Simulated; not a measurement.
# TiSe (P4/nmm): equation of state

How stiff is TiSe in PBEsol, and what volume does it want? The cell is scaled to several volumes.

All numbers are computed with an electronic-structure code; they aren't measurements. Logs are shortened: lines on timing, memory, paths and dates and some standing lists are left out, and cuts for length are marked.

### 1 Starting point

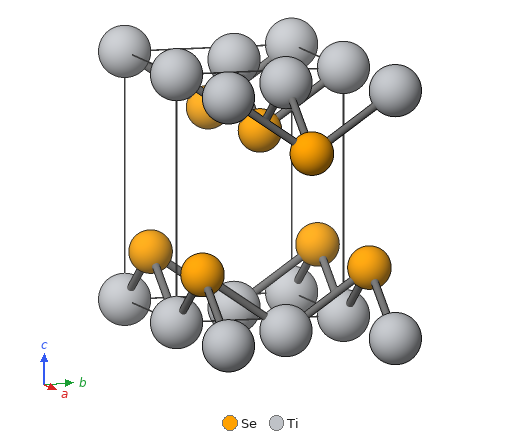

The structure, seen slightly off an axis (selenium orange, titanium light grey).

The cell comes from a database or a generator and needn't be the stable form of this composition.

### 2 Single point, PBEsol, 24.55 Å³/atom (volume scaled by 0.94)

input.yaml

```yaml
crystal:
  lattice:
    - [4.0930604745, 0.0, 0.0]
    - [0.0, 4.0930604745, 0.0]
    - [0.0, 0.0, 5.8622576395]
  atoms:
    - { symbol: Se, position: [0.0, 0.5, 0.760556] }
    - { symbol: Se, position: [0.5, 0.0, 0.239444] }
    - { symbol: Ti, position: [0.0, 0.0, 0.0] }
    - { symbol: Ti, position: [0.5, 0.5, 0.0] }
hamiltonian:
  xc: pbesol
  pseudopotentials: { kind: paw }
kpoints:
  mp_grid: { grid: [7, 7, 5] }
scf:
  occupations: { method: fermi_dirac, width: 0.05 }
output:
  forces: true
  stress: true
  eigenvalues: true
```

Potentials or basis: built-in PAW.

Started as:

```console
dft run input.yaml --threads 2 --pin off --max-ram 5632MiB --backend cpu --events-out ev --progress --plain --runs-dir out
```

The program printed:

```text
Warning: RAYON_NUM_THREADS=2 ignored (pool sized by the plan → 2); use --threads N
Engine: dft, aarch64-unknown-linux-gnu
Pseudopotentials: kind: paw
Pseudopotential: Se, paw, valence charge 16, recommended cutoff 420 eV (normal), Se.paw
Pseudopotential: Ti, paw, valence charge 12, recommended cutoff 420 eV (normal), Ti.paw
Functional definition: PBEsol
  exchange = pbesol_x
  correlation = pbesol_c
Crystal: 4 atoms, lattice volume = 98.211 Å³
Basis set: ecut = 420 eV, 1907 PW (Γ), exchange–correlation on 60×60×80 points (8 copies of the dense FFT grid, shifted against one another)
Bands: 34, of which v1, the nominal top of the filled ones, is band 28 counted from 1 (27 counted from 0)
Symmetry: 16 space group operations
Space group: P4/nmm (ITA 129), of the structure as read, at distance tolerance 4.6e-5 Å
k-points: 30 of 245
Non-local potential: Se, projectors of the file, l = 0: 2, l = 1: 2, l = 2: 3, l = 3: 1
Non-local potential: Ti, projectors of the file, l = 0: 3, l = 1: 2, l = 2: 3, l = 3: 1
PAW form: soft (Blöchl's): semilocal exchange-correlation on the pseudo side does not see the compensation charge
PAW frozen core: Se, regenerated for the run's functional, and the local potential with it (the file was generated under x = pbe(κ = 0.804, μ = 0.2195149727645171), c = pbe(β = 0.06672455060314922))
PAW frozen core: Ti, regenerated for the run's functional, and the local potential with it (the file was generated under x = pbe(κ = 0.804, μ = 0.2195149727645171), c = pbe(β = 0.06672455060314922))
PAW one-centre angular grid: Se, 590 points (default); XC on 64 Gauss nodes
PAW one-centre angular grid: Ti, 590 points (default); XC on 64 Gauss nodes
Initial density: superposition of atomic densities (neutral atoms: chi_scale 0, normalization atom), corrected by the library's trained network
Initial wavefunctions: pseudopotential atomic-orbital guess
Functional: x = pbesol(κ = 0.804, μ = 0.12345679012345678), c = pbesol(β = 0.046)
SCF iter   1: F=—  HF=-15799.503480 eV  |F-HF|=—  |Δ(HF+E_count)|=         —  Δρ=6.39e-3  dr2=3.57e-2  ethr=1.77e-3  ⟨swp⟩=5.7  Hψ=3994  notcnv=0
preconditioner: auto → LDOS  [metal: Δε(μ)=0.070 eV  Ē_g=6.725 eV  σ=0.050 eV  W_gap=0.31  n_scr=28 (ndim 8)  ℏωp=16.8 eV  f_vac=0.172  D(μ)=3.68/eV (n_scr^D=28)  β→1.0]
SCF iter   2: F=—  HF=-15799.497943 eV  |F-HF|=—  |Δ(HF+E_count)|=   5.54e-3  Δρ=3.06e-3  dr2=7.12e-3  ethr=6.38e-5  ⟨swp⟩=2.1  Hψ=2284  notcnv=0
SCF iter   3: F=—  HF=-15799.495581 eV  |F-HF|=—  |Δ(HF+E_count)|=   2.36e-3  Δρ=8.84e-4  dr2=8.67e-4  ethr=1.27e-5  ⟨swp⟩=2.0  Hψ=2040  notcnv=0
SCF iter   4: F=—  HF=-15799.495385 eV  |F-HF|=—  |Δ(HF+E_count)|=   1.96e-4  Δρ=2.29e-4  dr2=7.07e-5  ethr=1.55e-6  ⟨swp⟩=2.0  Hψ=1320  notcnv=0
SCF iter   5: F=—  HF=-15799.495318 eV  |F-HF|=—  |Δ(HF+E_count)|=   6.63e-5  Δρ=4.91e-5  dr2=3.02e-6  ethr=1.26e-7  ⟨swp⟩=2.3  Hψ=1622  notcnv=0
SCF iter   6: F=—  HF=-15799.495318 eV  |F-HF|=—  |Δ(HF+E_count)|=   3.63e-7  Δρ=1.23e-5  dr2=1.07e-7  ethr=5.39e-9  ⟨swp⟩=2.0  Hψ=1803  notcnv=0
SCF iter   7: F=-15799.495318 eV  HF=-15799.495318 eV  |F-HF|=1.01e-8  |Δ(HF+E_count)|=   2.56e-8  Δρ=4.23e-6  dr2=1.58e-8  ethr=1.79e-10  ⟨swp⟩=4.2  Hψ=3718  notcnv=0
SCF 1 converged in 7 iterations: F = -15799.495318 eV  dr2 = 1.58e-8
SCF converged after 7 iterations
Free energy (F): -15799.495318 eV
Harris-Foulkes:  -15799.495318 eV  (|F-HF|=1.01e-8)
Internal energy: -15799.465500 eV  (E = F + TS)
E sigma→0 (E₀):  -15799.480409 eV
Entropy (-TS):   -0.029818 eV (-7.454 meV/atom)
Fermi energy:    8.538713 eV
--- Per-component energies (eV) ---
  E_band       = -1217.047502
  E_kinetic    = 788.238701
  E_local      = -8302.208182  (includes V_loc(G=0)·N_el)
  E_nonlocal   = -1164.678464
  E_hartree    = 3904.929581
  E_xc         = -401.755111
  E_vxc        = -441.445372  (∫ρ·V_xc dr)
  E_paw        = -5781.942326  (= ΣΔE_a)
  E_vpaw       = 93.182130  (= ΣTr[D̂ρ^β])
  E_aug_tail   = -0.000908  (compensation charges beyond the density's cutoff)
  E_ewald      = -4844.344459
  E_core_change = 2.295669  (= ΣΔE_core)
  E_smearing   = -0.029818  (= −TS)
  E_closure    = 0.000000  (closes the sum)
  Σ components = -15799.495318   (vs F -15799.495318, Δ=0.00e0)
--- Forces (eV/Å), atoms counted from 1 ---
  atom   1  Se     0.00000000     0.00000000    -0.40129542
  atom   2  Se     0.00000000     0.00000000     0.40129542
  atom   3  Ti     0.00000000     0.00000000     0.00000000
  atom   4  Ti     0.00000000     0.00000000     0.00000000
  max |Σ_I F_I| component: 2.78e-17 eV/Å
--- Stress (GPa, compression-positive) ---
        1.853969       0.000000       0.000000
        0.000000       1.853969       0.000000
        0.000000       0.000000       1.070123
  P = ⅓ Tr σ = 1.5927 GPa (15.927 kbar)
--- Band table (eV; the first three rows and the last of 30) ---
  k-point 0: bands = ["-48.2789", "-48.1862", "-39.6756", "-39.6756", "-39.6750", "-39.6750", "-39.6715", "-39.6714", "-39.6670", "-39.6651", "-39.6517", "-39.6515", "-24.8791", "-24.7663", "-24.7519", "-24.7519", "-24.3993", "-24.3993", "-5.6974", "-4.9796", "3.3295", "4.4743", "4.5850", "4.5850", "5.1720", "5.1720", "7.1263", "9.3168", "9.4594", "9.6843", "10.0535", "10.4569", "10.4569", "10.8941"]
  k-point 1: bands = ["-48.2789", "-48.1862", "-39.6756", "-39.6756", "-39.6751", "-39.6751", "-39.6715", "-39.6714", "-39.6670", "-39.6651", "-39.6517", "-39.6515", "-24.8792", "-24.7663", "-24.7519", "-24.7519", "-24.3993", "-24.3993", "-5.6524", "-5.0309", "3.3957", "4.3362", "4.5226", "4.5226", "5.2477", "5.2477", "7.1272", "9.2627", "9.3683", "9.7184", "10.4825", "10.4825", "10.7258", "10.8918"]
  k-point 2: bands = ["-48.2789", "-48.1862", "-39.6756", "-39.6756", "-39.6751", "-39.6751", "-39.6715", "-39.6714", "-39.6670", "-39.6651", "-39.6517", "-39.6516", "-24.8793", "-24.7663", "-24.7519", "-24.7519", "-24.3993", "-24.3993", "-5.5576", "-5.1358", "3.5744", "4.0444", "4.4428", "4.4428", "5.3493", "5.3493", "7.1287", "9.1253", "9.4574", "9.9330", "10.5334", "10.5334", "10.8872", "11.6851"]
  k-point 29: bands = ["-48.2340", "-48.2294", "-39.6751", "-39.6751", "-39.6738", "-39.6738", "-39.6713", "-39.6713", "-39.6665", "-39.6664", "-39.6517", "-39.6517", "-24.8293", "-24.8177", "-24.8149", "-24.8095", "-24.3788", "-24.3609", "-4.9496", "-4.9295", "3.3974", "3.4982", "4.6148", "4.6728", "5.3602", "5.3657", "7.7572", "7.8171", "8.2206", "8.2354", "9.6719", "9.8058", "10.1052", "10.1753"]
```

Run time: 3.2 s. Hardware: 2 threads of Arm Neoverse V2, shared host; peak memory 0.4 GiB.

Results:

| Property | Result |
| --- | --- |
| Free energy | -15799.4953 eV |
| Pressure | 1.6 GPa |
| Largest force | 0.401 eV/Å |
| Band gap on the k mesh | none (metal or under the smearing width) |

Caveat: this functional lacks dispersion, which binds the layers, so pressure and spacing across them come out too large.

### 3 Single point, PBEsol, 25.08 Å³/atom (volume scaled by 0.96)

Edit input.yaml of step 2 so:

```diff
@@ -2,5 +2,5 @@
   lattice:
-    - [4.0930604745, 0.0, 0.0]
-    - [0.0, 4.0930604745, 0.0]
-    - [0.0, 0.0, 5.8622576395]
+    - [4.1218857937, 0.0, 0.0]
+    - [0.0, 4.1218857937, 0.0]
+    - [0.0, 0.0, 5.9035425042]
   atoms:
```

Potentials or basis: built-in PAW.

Started as:

```console
dft run input.yaml --threads 2 --pin off --max-ram 5632MiB --backend cpu --events-out ev --progress --plain --runs-dir out
```

Wall time 2.9 s (2 threads of Arm Neoverse V2, shared host); peak memory 0.4 GiB.

Results (log left out):

```yaml
Free_energy: -15799.5052 eV
Pressure: -0.1 GPa
Largest_force: 0.133 eV/Å
Band_gap_on_the_k_mesh: none (metal or under the smearing width)
```

Caveat: this functional lacks dispersion, which binds the layers, so pressure and spacing across them come out too large.

### 4 Single point, PBEsol, 25.60 Å³/atom (volume scaled by 0.98)

Edit input.yaml of step 3 so:

```diff
@@ -2,5 +2,5 @@
   lattice:
-    - [4.1218857937, 0.0, 0.0]
-    - [0.0, 4.1218857937, 0.0]
-    - [0.0, 0.0, 5.9035425042]
+    - [4.1503134906, 0.0, 0.0]
+    - [0.0, 4.1503134906, 0.0]
+    - [0.0, 0.0, 5.944257877]
   atoms:
```

Started as:

```console
dft run input.yaml --threads 2 --pin off --max-ram 5632MiB --backend cpu --events-out ev --progress --plain --runs-dir out
```

Wall time 3.2 s (2 threads of Arm Neoverse V2, shared host); peak memory 0.4 GiB.

The run converged. Its results:

* Free energy: -15799.4947 eV
* Pressure: -1.5 GPa
* Largest force: 0.115 eV/Å
* Band gap on the k mesh: none (metal or under the smearing width)

Caveat: this functional lacks dispersion, which binds the layers, so pressure and spacing across them come out too large.

### 5 Single point, PBEsol, 26.12 Å³/atom

Edit input.yaml of step 4 so:

```diff
@@ -2,5 +2,5 @@
   lattice:
-    - [4.1503134906, 0.0, 0.0]
-    - [0.0, 4.1503134906, 0.0]
-    - [0.0, 0.0, 5.944257877]
+    - [4.178357, 0.0, 0.0]
+    - [0.0, 4.178357, 0.0]
+    - [0.0, 0.0, 5.984423]
   atoms:
@@ -21 +21,5 @@
   eigenvalues: true
+  write_density: true
+  write_potential: true
+  elf: true
+  volumetric_format: npy
```

Started as:

```console
dft run input.yaml --threads 2 --pin off --max-ram 5632MiB --backend cpu --events-out ev --progress --plain --runs-dir out
```

Run time: 4.5 s. Hardware: 2 threads of Arm Neoverse V2, shared host; peak memory 0.42 GiB.

Results (log left out):

| Item | Value |
| --- | --- |
| Free energy | -15799.4660 eV |
| Pressure | -2.8 GPa |
| Largest force | 0.344 eV/Å |
| Band gap on the k mesh | none (metal or under the smearing width) |

Caveat: this functional lacks dispersion, which binds the layers, so pressure and spacing across them come out too large.

### 6 Single point, PBEsol, 26.64 Å³/atom (volume scaled by 1.02)

Edit input.yaml of step 5 so:

```diff
@@ -2,5 +2,5 @@
   lattice:
-    - [4.178357, 0.0, 0.0]
-    - [0.0, 4.178357, 0.0]
-    - [0.0, 0.0, 5.984423]
+    - [4.2060290448, 0.0, 0.0]
+    - [0.0, 4.2060290448, 0.0]
+    - [0.0, 0.0, 6.0240560954]
   atoms:
@@ -21,5 +21 @@
   eigenvalues: true
-  write_density: true
-  write_potential: true
-  elf: true
-  volumetric_format: npy
```

Potentials or basis: built-in PAW.

Started as:

```console
dft run input.yaml --threads 2 --pin off --max-ram 5632MiB --backend cpu --events-out ev --progress --plain --runs-dir out
```

Wall time 3 s (2 threads of Arm Neoverse V2, shared host); peak memory 0.41 GiB.

Results (log left out):

```
Free energy            : -15799.4211 eV
Pressure               : -4.0 GPa
Largest force          : 0.555 eV/Å
Band gap on the k mesh : none (metal or under the smearing width)
```

Caveat: this functional lacks dispersion, which binds the layers, so pressure and spacing across them come out too large.

### 7 Single point, PBEsol, 27.16 Å³/atom (volume scaled by 1.04)

Edit input.yaml of step 6 so:

```diff
@@ -2,5 +2,5 @@
   lattice:
-    - [4.2060290448, 0.0, 0.0]
-    - [0.0, 4.2060290448, 0.0]
-    - [0.0, 0.0, 6.0240560954]
+    - [4.2333416871, 0.0, 0.0]
+    - [0.0, 4.2333416871, 0.0]
+    - [0.0, 0.0, 6.0631744389]
   atoms:
```

Started as:

```console
dft run input.yaml --threads 2 --pin off --max-ram 5632MiB --backend cpu --events-out ev --progress --plain --runs-dir out
```

Wall time 3 s (2 threads of Arm Neoverse V2, shared host); peak memory 0.41 GiB.

The run converged. Its results:

```yaml
Free_energy: -15799.3617 eV
Pressure: -5.1 GPa
Largest_force: 0.751 eV/Å
Band_gap_on_the_k_mesh: none (metal or under the smearing width)
```

Caveat: this functional lacks dispersion, which binds the layers, so pressure and spacing across them come out too large.

### 8 Single point, PBEsol, 27.69 Å³/atom (volume scaled by 1.06)

Edit input.yaml of step 7 so:

```diff
@@ -2,5 +2,5 @@
   lattice:
-    - [4.2333416871, 0.0, 0.0]
-    - [0.0, 4.2333416871, 0.0]
-    - [0.0, 0.0, 6.0631744389]
+    - [4.2603063739, 0.0, 0.0]
+    - [0.0, 4.2603063739, 0.0]
+    - [0.0, 0.0, 6.1017944256]
   atoms:
```

Started as:

```console
dft run input.yaml --threads 2 --pin off --max-ram 5632MiB --backend cpu --events-out ev --progress --plain --runs-dir out
```

It took 3 s on 2 threads of Arm Neoverse V2, shared host; peak memory 0.41 GiB.

Results (log left out):

```yaml
Free_energy: -15799.2892 eV
Pressure: -6.0 GPa
Largest_force: 0.931 eV/Å
Band_gap_on_the_k_mesh: none (metal or under the smearing width)
```

Caveat: this functional lacks dispersion, which binds the layers, so pressure and spacing across them come out too large.

### 9 Equation of state, PBEsol

Potentials or basis: built-in PAW.

This step only gathers the single runs of the series.

What came out:

```
Equilibrium volume                        : 25.06 Å³/atom
Bulk modulus at fixed shape and positions : 75 GPa
Pressure derivative of the bulk modulus   : 4.4
```

Energy against volume, from the lowest point:
```csv
volume (Å³/atom),energy (meV/atom)
24.553,2.46
25.075,0.00
25.598,2.61
26.120,9.78
26.642,21.01
27.165,35.87
27.687,54.00
```

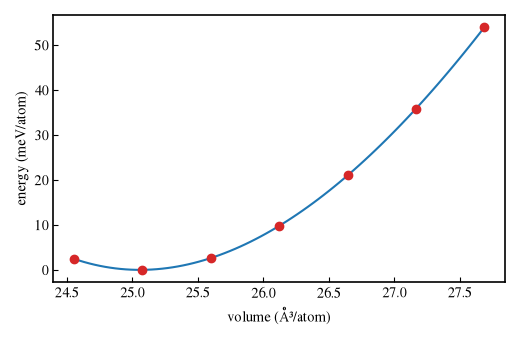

The points and the Birch-Murnaghan fit.

Caveat: the cell was scaled at fixed shape and fractional positions, which overstates the stiffness of a crystal with free parameters, most of all of layers and chains; this functional lacks dispersion, which binds the layers, so pressure and spacing across them come out too large.
